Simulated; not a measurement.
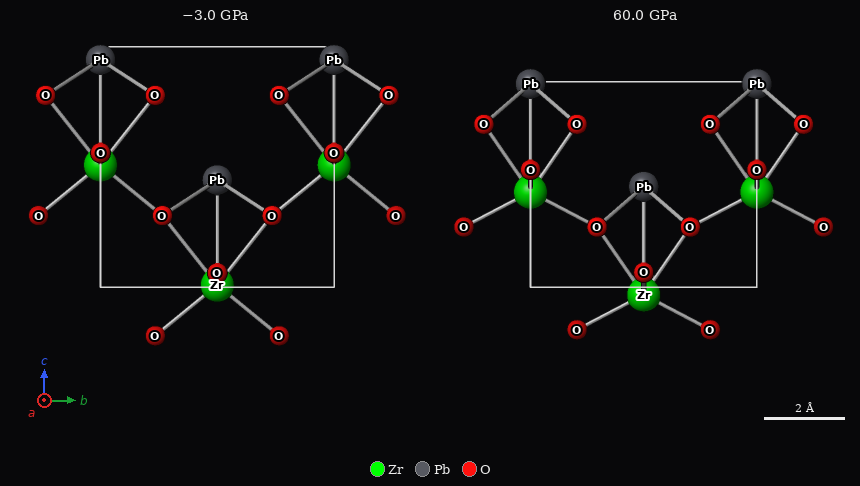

Crystalline ZrPbO$_{3}$ (set up in Amm2), relaxed (cell and atoms) at several target pressures. The picture shows the first and the last member. The picture is a ball-and-stick view of the conventional cell (2 times the calculation's cell), seen along the a axis. Lengths and directions refer to the drawn axes.

Computed with an electronic-structure code: DFT PBEsol, scalar-relativistic, plane waves, PAW. (plane-wave cutoff 420 eV; k-point mesh 6 × 6 × 6 at −3.0 to 30.0, 8 × 8 × 8 at 60.0 GPa; occupations gaussian; smearing width 0.02 eV; no spin polarisation; cell and atoms relaxed; force threshold 0.008 eV/Å)

```tsv
pressure (GPa)	volume (Å³/atom)	a (Å)	b (Å)	c (Å)	band gap (eV)
−3.0	14.818	4.145	5.895	6.064	2.61
0.0	14.463	4.115	5.862	5.996	2.59
3.0	14.151	4.088	5.832	5.936	2.57
8.0	13.713	4.047	5.792	5.850	2.55
15.0	13.195	3.992	5.745	5.753	2.51
30.0	?	?	?	?	?
60.0	10.880	3.673	5.713	5.184	2.10
```

### Estimate the missing row from the others, and compare with the calculation.

Murnaghan's form V = V₀(1 + B′P/B₀)^(−1/B′), with V₀ = 14.463 Å³ from the row at zero pressure, fits the other rows with B₀ = 141 GPa and B′ = 2.67 (largest miss 0.035 Å³). At 30.0 GPa it gives 14.463 × (1 + 2.67 × 30.0/141)^(−1/2.67) = 12.220 Å³ per atom. The calculation gives 12.296 Å³/atom (a = 3.883 Å, b = 5.694 Å, c = 5.562 Å). The estimate is 0.076 Å³/atom too low. For the gap a parabola through the rows 3.0, 8.0, 15.0 gives 2.38 eV, and the calculation 2.40 eV (semilocal gaps, lower than measured ones as a rule). From the first member to the last: Pb–Zr 3.993 → 3.064 Å, O–Pb 2.649 → 2.408 Å, O–Pb 2.346 → 2.167 Å.

The whole series:

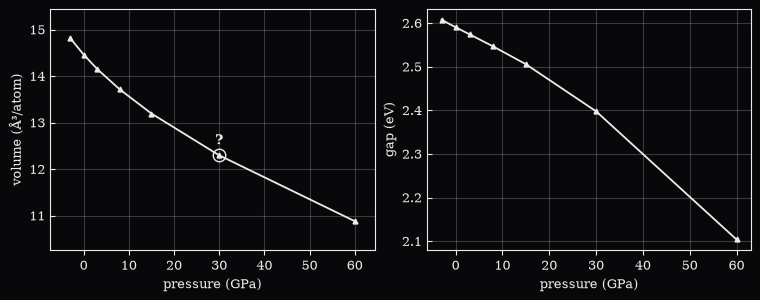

Whether another phase lies lower wasn't checked.

Cost: 7 of the runs behind this (inputs of 5 atoms) took 82 s to 5 min of wall time each (median 1.8 min), on one thread of Arm Neoverse V1. Of these: PBEsol cell relaxation, 2.4 min. Launch command: `dft run input.yaml --threads 1 --pin off --max-ram 2560MiB --backend cpu --events-out ev --progress --plain --runs-dir out`. The hosts were shared, and the program was a development build.
